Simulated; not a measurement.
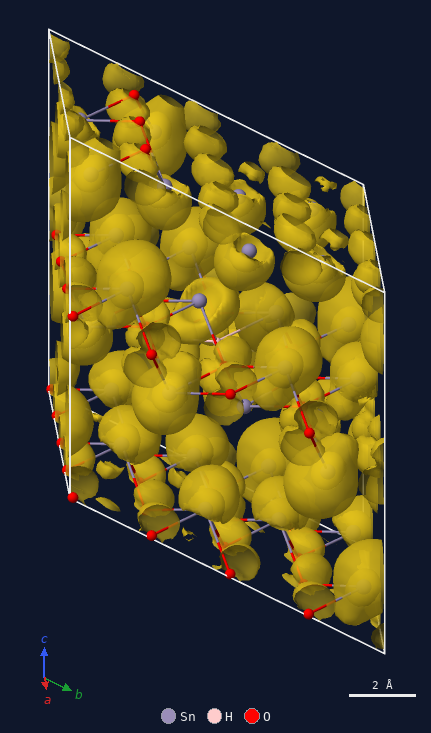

H on an oxygen site in SnO (64-site supercell, relaxed). Density of the Kohn–Sham states between −0.67 and −0.61 eV from the Fermi level, scaled to one electron: yellow surface at 0.0015 1/Å³, in the supercell (defect at the centre) seen at an oblique angle.

Host space group Cmce; k mesh 1×1×1 (Γ alone, too coarse to place levels well against the band edges), Gaussian smearing of 0.05 eV; spin-polarised. The host cell comes from a database of computed structures, not from a measurement. The defect started at one place with small seeded moments; other sites and spin states weren't tried.

Method: DFT PBE, scalar-relativistic, plane waves, PAW.

The plotted fields are those of the smooth pseudo-waves, so they aren't physical inside the PAW spheres.

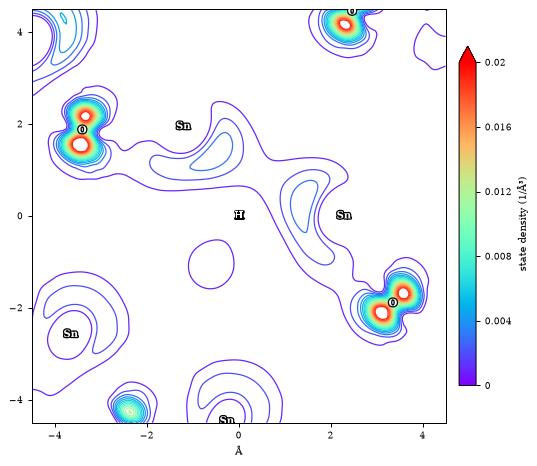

Also shown: a map on a plane through the defect site (centre) and two of its neighbours; periodic copies of the defect may show near the edges.

Question: Is this a localised defect state, and where does it sit?

Answer: The summed density of these states is spread over much of the cell: about 10 % lies on the nine atoms within 2.8 Å of the site, out of 64.
Shares are sums over atomic cells sized by the Bader volumes.
Projected on a minimal set of atomic orbitals, a measure other than the cells, its character is O 2p (50 %) and Sn 5s (45 %).
The window holds 2 spin-orbitals, filled.
The perfect supercell's gap on this k mesh is 0.5 eV (semilocal functionals narrow gaps, and a coarse mesh can miss the band edges).

Run times: 34 s (state densities), 6.6 s (perfect supercell) and 100 s (neutral defect), on 8 threads of Arm Neoverse V1 (shared host).
